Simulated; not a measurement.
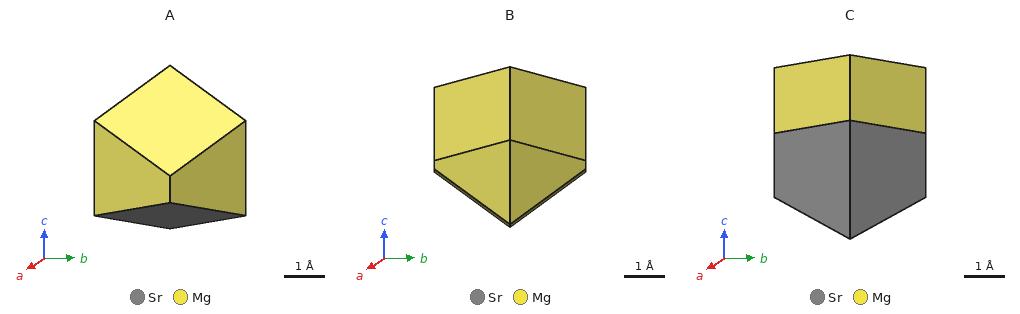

Computed Voronoi cells of the 3 sites of this structure, drawn to one scale and in one orientation; each face has the colour of the neighbour behind it.

SrMg2, space group P-3m1 (No. 164), a = 3.783 Å, b = 3.783 Å, c = 16.274 Å, α = 90.00°, β = 90.00°, γ = 120.00°

| site | Wyckoff | x | y | z |
| --- | --- | --- | --- | --- |
| Sr | 2d | 0.3333 | 0.6667 | 0.6109 |
| Mg1 | 2d | 0.3333 | 0.6667 | 0.9295 |
| Mg2 | 2d | 0.6667 | 0.3333 | 0.7875 |

Geometry: the structure of a calculation's input, shown in its standard cell.

**Which cell belongs to which site?**

A is Mg2 (12 faces above 1 % of the solid angle, 32.1 Å³, mostly facing Mg); B is Mg1 (12 faces above 1 % of the solid angle, 28.5 Å³, facing only Mg); C is Sr (12 faces above 1 % of the solid angle, 40.2 Å³, mostly facing Sr).

Run time: the PBE single point behind this (6 atoms in its input) took 43 s of wall time on one thread of AMD EPYC (Zen 3), with a peak memory of 0.64 GiB. The host was shared, and the program was a development build.
